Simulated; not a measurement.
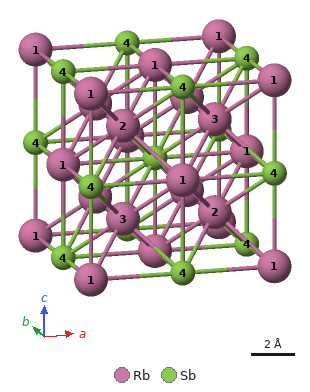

Crystalline Rb$_{3}$Sb (built on the database structure type), before the relaxation. Style: ball-and-stick. Shown: the conventional cell (4 times the calculation's cell), slightly off an axis. Lengths and directions refer to the drawn axes.

All numbers below come from an electronic-structure code, DFT, PBEsol, plane waves, PAW.

Input
```yaml
crystal:
  lattice:
    - [0.0, 4.4800010396, 4.4800010396]
    - [4.4800010396, 0.0, 4.4800010396]
    - [4.4800010396, 4.4800010396, 0.0]
  atoms:
    - { symbol: Rb, position: [0.0, 0.0, 0.0] }
    - { symbol: Rb, position: [0.75, 0.75, 0.75] }
    - { symbol: Rb, position: [0.25, 0.25, 0.25] }
    - { symbol: Sb, position: [0.5, 0.5, 0.5] }
kpoints:
  mp_grid: { grid: [4, 4, 4] }
hamiltonian:
  xc: pbesol
scf:
  occupations: { method: fermi_dirac, width: 0.02 }
relax:
  f_tol: 0.005
  cell: {}
```

Launched with:
```bash
dft run input.yaml --threads 2 --pin off --max-ram 2211MiB --backend cpu --events-out ev --progress --plain --runs-dir out
```

Q: What does the optimiser find from here?

A: No atom moves by more than 0.005 Å relative to the cell. The volume changes by −7.1 %, with a = b = c 8.960 → 8.743 Å (−2.4 %). Among the contacts that change: Rb1–Sb4 4.480 → 4.372 Å, Rb1–Rb2 3.880 → 3.786 Å, Rb2–Sb4 3.880 → 3.786 Å. The space group stays Fm-3m (No. 225). Over 3 accepted moves (4 points after the start) the energy falls by 8.3 meV per atom. All forces vanish by symmetry, so only the cell relaxes. The pressure goes from −0.78 to 0.00 GPa. At 1 point the geometry stayed and the basis and grid were re-selected for the new cell (energy shift of 0.1 meV per atom at most each time).

The end point in the same view:

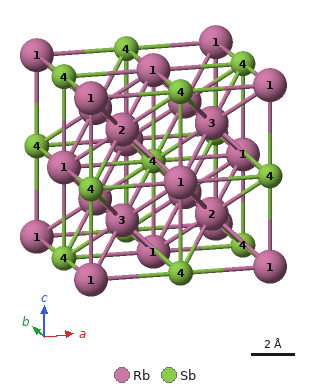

Timing: the PBEsol relaxation behind this (4 atoms in its input) took 4.5 s (wall time) on 2 threads of AMD EPYC 7R43 (Zen 3), with a peak memory of 0.49 GiB. The host was shared, and the program was a development build.
